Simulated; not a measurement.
A series of calculations on ZnS and related structures

Part 1: Relaxation

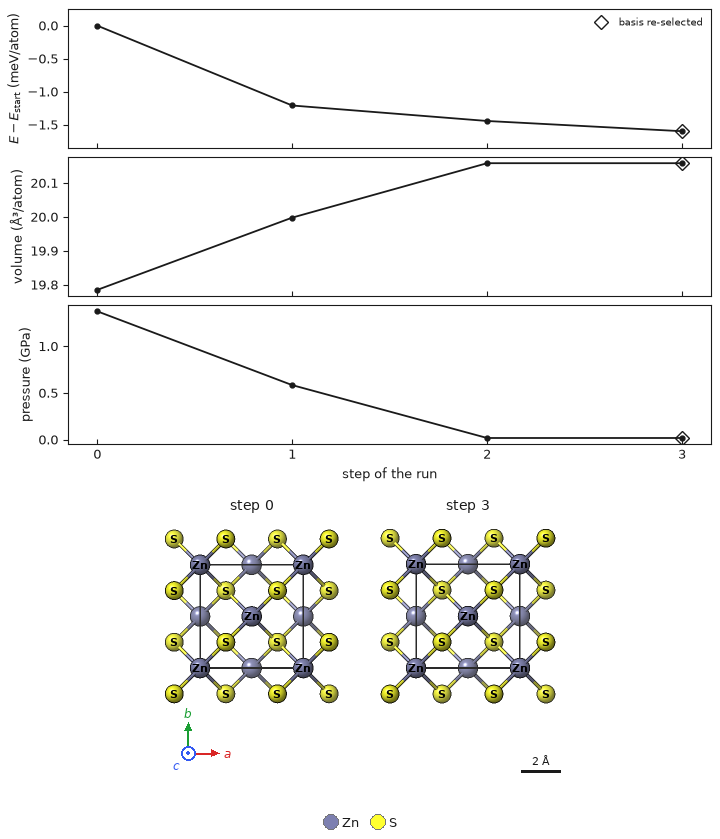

First and last geometry of a relaxation of a crystal of ZnS (set up in F-43m), with the history of the run. The picture is a ball-and-stick view of the conventional cell (4 times the calculation's cell), seen along the c axis. Lengths and directions refer to the drawn axes.

Computed with an electronic-structure code, DFT PBE, scalar-relativistic, plane waves, PAW.

The input:
```yaml
crystal:
  lattice:
    - [0.0, 2.70465, 2.70465]
    - [2.70465, 0.0, 2.70465]
    - [2.70465, 2.70465, 0.0]
  atoms:
    - { symbol: Zn, position: [0.0, 0.0, 0.0] }
    - { symbol: S, position: [0.75, 0.75, 0.75] }
basis:
  ecutwfc: 420
kpoints:
  mp_grid: { grid: [10, 10, 10] }
hamiltonian:
  xc: pbe
scf:
  occupations: { method: gaussian, width: 0.02 }
output:
  forces: true
  stress: true
  eigenvalues: true
relax:
  adjacent_minimum: "off"
  f_tol: 0.005
  max_steps: 80
  cell: { stress_tol: 0.05 }
```

Launched with:
```bash
dft run input.yaml --threads 1 --pin off --max-ram 2560MiB --backend cpu --events-out ev --progress --plain --runs-dir out
```

### Read the history and describe the run.

It converged. No atom moves by more than 0.005 Å relative to the cell. The drawn cell changes as follows: a = b = c 5.409 → 5.443 Å (+0.6 %); the volume changes by +1.9 %. Among the contacts that change: Zn1–S2 2.342 → 2.357 Å. The space group stays F-43m (No. 216). After 2 accepted moves (3 points after the start) the energy has fallen by 1.6 meV per atom. All forces vanish by symmetry, so only the cell relaxes. The pressure goes from 1.37 to 0.02 GPa. The SCF was repeated once at an unchanged geometry on a basis and grid sized afresh for the cell, which shifted the energy by 0.2 meV per atom at most.

```tsv
step	E − E(0), meV/atom	pressure, GPa	volume, Å³/atom	note
0	0.00	1.37	19.785	
1	-1.21	0.58	19.998	
2	-1.44	0.02	20.158	
3	-1.60	0.02	20.158	same geometry, new basis
```

Part 2: Relaxation

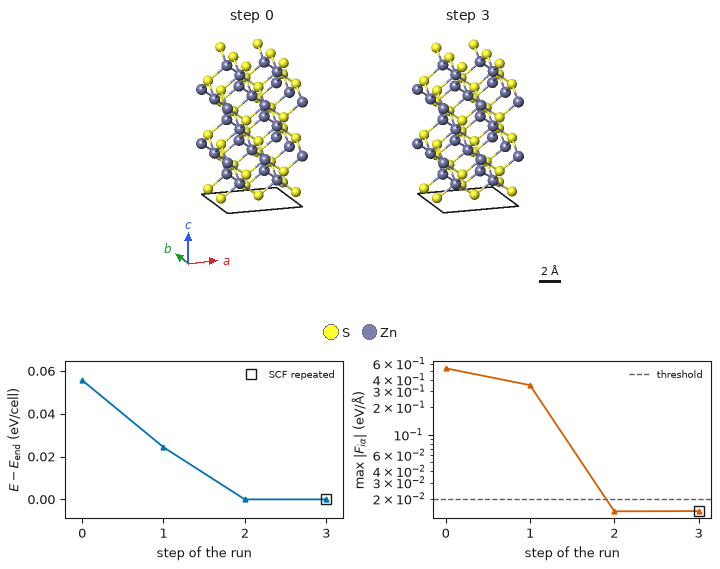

First and last geometry of a relaxation of a slab of composition Zn5S6 (cut from the F-43m phase), with the history of the run. The picture is a ball-and-stick view of the 2 × 2 repeat of the cell, outlined in the plane, without the vacuum, seen slightly off an axis.

Case: (1 0 0) slab, atoms relaxed. The slab is the (1 0 0) face of ZnS.

Level of theory: DFT PBE, scalar-relativistic, plane waves, PAW.

The input:
```yaml
crystal:
  lattice:
    - [3.8488726981, 0.0, 0.0]
    - [0.0, 3.8488726981, 0.0]
    - [0.0, 0.0, 28.6078199237]
  atoms:
    - { symbol: S, position: [0.0, 0.5, 0.2621660798] }
    - { symbol: Zn, position: [0.5, 0.5, 0.3097328638] }
    - { symbol: S, position: [0.5, 0.0, 0.3572996479] }
    - { symbol: Zn, position: [0.0, 0.0, 0.4048664319] }
    - { symbol: S, position: [0.0, 0.5, 0.452433216] }
    - { symbol: Zn, position: [0.5, 0.5, 0.5] }
    - { symbol: S, position: [0.5, 0.0, 0.547566784] }
    - { symbol: Zn, position: [0.0, 0.0, 0.5951335681] }
    - { symbol: S, position: [0.0, 0.5, 0.6427003521] }
    - { symbol: Zn, position: [0.5, 0.5, 0.6902671362] }
    - { symbol: S, position: [0.5, 0.0, 0.7378339202] }
basis:
  ecutwfc: 420
kpoints:
  mp_grid: { grid: [7, 7, 1] }
hamiltonian:
  xc: pbe
scf:
  occupations: { method: gaussian, width: 0.05 }
output:
  forces: true
  eigenvalues: true
  write_density: true
  write_potential: true
  elf: true
  volumetric_format: npy
relax:
  adjacent_minimum: "off"
  f_tol: 0.02
  max_steps: 60
efield:
  axis: 3
  dipole_correction: true
  ramp_width: 0.04
```

Command:
```bash
dft run input.yaml --threads 1 --pin off --max-ram 2560MiB --backend cpu --events-out ev --progress --plain --runs-dir out
```

Q: What do the curves and the structures tell?

A: It converged. The largest moves, 0.060 Å, are those of S1 and S11. S11 goes along the normal (−c). By element the largest moves are S 0.060 Å, Zn 0.045 Å. The cell doesn't change. Among the contacts that change: S1–Zn2 2.357 → 2.298 Å, S9–Zn10 2.357 → 2.402 Å, S3–Zn4 2.357 → 2.332 Å, S7–Zn8 2.357 → 2.367 Å. Bond angles that change, for instance: S11–Zn10–S11 109.5° → 113.7°, Zn10–S11–Zn10 109.5° → 113.7°, Zn2–S3–Zn2 109.5° → 106.5°. Over 2 accepted moves (3 points after the start) the energy falls by 55.7 meV per cell of the calculation. Largest force component: 0.53 eV/Å at the start, 0.015 eV/Å at the end. 1 step only repeated the SCF at the same geometry.

```tsv
step	E − E(0), meV/atom	largest force component, eV/Å	note
0	0.00	0.5348	
1	-2.85	0.3495	
2	-5.06	0.0145	
3	-5.06	0.0146	same geometry, SCF repeated
```

Part 3: Scan

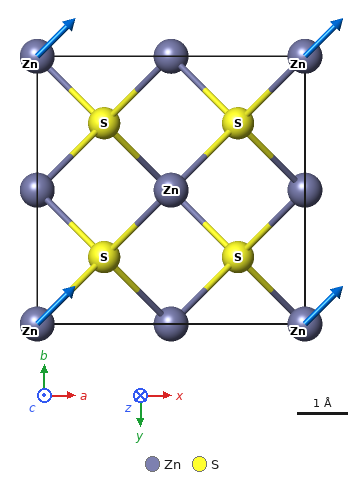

A scan of a crystal of ZnS (F-43m): Zn1 (one in each cell of 8 atoms) is moved along Cartesian [1 -1 0], all else fixed. The picture shows the reference cell. The blue arrows give the direction of positive displacement. The picture is a ball-and-stick view of the cell of the calculation, seen along the c axis.

The calculation used an electronic-structure code, DFT PBE, scalar-relativistic, plane waves, PAW. Settings: plane-wave cutoff 420 eV; k-point mesh 6 × 6 × 6; occupations gaussian; smearing width 0.05 eV; no spin polarisation. Energies (free energies at the smearing named) are counted from the relaxed crystal.

The input:
```yaml
crystal:
  lattice:
    - [5.443127968, 0.0, 0.0]
    - [0.0, -5.443127968, 0.0]
    - [0.0, 0.0, -5.443127968]
  atoms:
    - { symbol: Zn, position: [0.0, 0.0, 0.0] }
    - { symbol: Zn, position: [0.5, 0.5, 0.0] }
    - { symbol: Zn, position: [0.5, 0.0, 0.5] }
    - { symbol: Zn, position: [0.0, 0.5, 0.5] }
    - { symbol: S, position: [0.75, 0.75, 0.75] }
    - { symbol: S, position: [0.25, 0.25, 0.75] }
    - { symbol: S, position: [0.25, 0.75, 0.25] }
    - { symbol: S, position: [0.75, 0.25, 0.25] }
basis:
  ecutwfc: 420
kpoints:
  mp_grid: { grid: [6, 6, 6] }
hamiltonian:
  xc: pbe
scf:
  occupations: { method: gaussian, width: 0.05 }
output:
  forces: true
  stress: true
  eigenvalues: true
```

Command:
```bash
dft run input.yaml --threads 1 --pin off --max-ram 2560MiB --backend cpu --events-out ev --progress --plain --runs-dir out
```

Q: What energies does the calculation give (the displacement: −0.3000, −0.2250, −0.1500, −0.0750, 0.0000, 0.0750, 0.1125, 0.1500, 0.1875, 0.2250, 0.2625, 0.3000 Å)?

A:
```tsv
displacement (Å)	ΔE (meV/cell)
−0.3000	302
−0.2250	165
−0.1500	72
−0.0750	18
0.0000	0
0.0750	18
0.1125	40
0.1500	72
0.1875	113
0.2250	165
0.2625	227
0.3000	302
```

Points that are alike by symmetry were computed once.

The lowest computed point lies at the displacement 0.00 Å (0 meV/cell). A fit over the points gives a curvature at zero of about 6.3 eV/Å². The well is symmetric. At the highest point the shortest interatomic distance is 2.12 Å, against 2.36 Å in the reference. The distortion takes the space group from F-43m to Cm.

As a plot (hollow markers are points alike by symmetry):

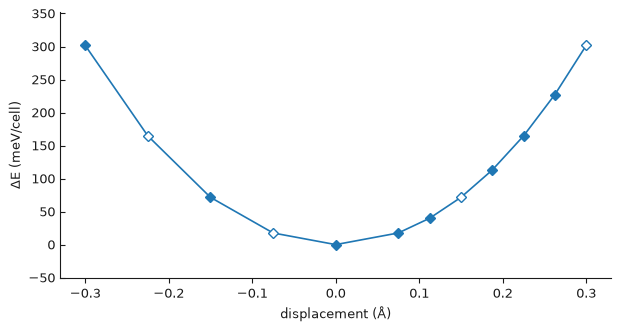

Wall time of the runs, where recorded: PBE single point (7 runs, 8 atoms), 33 to 42 s each on one thread of Intel Xeon Platinum 8488C (Sapphire Rapids); PBE relaxation (11 atoms), 5.9 min on one thread of Arm Neoverse N1. Each time covers all that its run computed. The hosts were shared, and the program was a development build.
